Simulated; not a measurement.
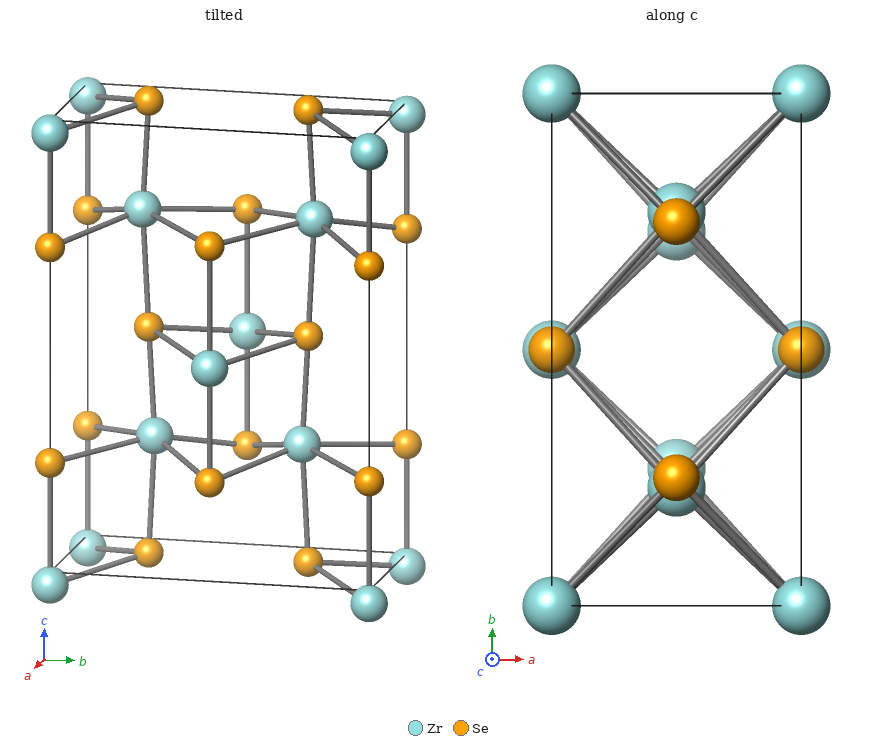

Ball-and-stick drawing of the structure, looking slightly off an axis and along the c axis. Lines trace the edges of the conventional unit cell. Cell: a = 3.77 Å, b = 7.73 Å, c = 10.95 Å, α = 90.00°, β = 90.00°, γ = 90.00°.

The initial geometry was a structure listed in the Materials Project. Earlier steps of the study may have refined or changed the cell and positions. It went into a calculation with the program.

> Caption:

This is Zr$_{3}$Se$_{4}$. Space group Amm2 (No. 38), lattice base-centred orthorhombic. Counting shared atoms by their share gives 6 Zr, 8 Se, or 14 atoms. Around each Zr lie six Se in a distorted octahedral arrangement at about 2.6 to 3.0 Å. Se takes three kinds of site: 2a with five Zr at about 2.7 to 2.8 Å; 4e with four Zr at about 2.6 to 2.9 Å; 2a with five Zr in a distorted square pyramidal arrangement at about 2.8 to 3.0 Å. Some metal-metal contacts may not be counted. The bonds build a three-dimensional framework.

Method: DFT LDA, scalar-relativistic, plane waves, PAW; a kinetic-energy cutoff of 420 eV, k-points about 0.17 Å⁻¹ apart, Gaussian smearing of 0.1 eV, no spin polarisation.

> Classify it as metallic or gapped, with the value.

No gap: in this calculation bands cross the Fermi level.

> How are the electrons shared out in a Bader analysis?

Zr +1.46 to +1.51 e; Se -1.25 to -1.06 e.

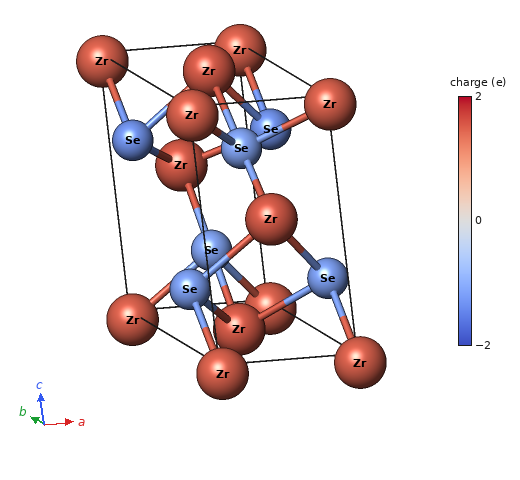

The atoms coloured by those charges. The run's cell of 7 atoms is drawn, so axes and origin can differ from the first picture.

> Is this the optimised geometry for these settings?

No. The largest force is 0.32 eV/Å, on Se. The pressure is -6.0 GPa, so the cell would contract.

Cost: the LDA single point behind this (7 atoms in its input) took 2.9 min of wall time on one thread of AMD EPYC 9R45 (Zen 5), with a peak memory of 1.2 GiB. The command was `dft run input.yaml --threads 1 --pin off --max-ram 2560MiB --backend cpu --events-out ev --progress --plain --runs-dir out`. The host was shared, so the time is rough. The program was a development build.
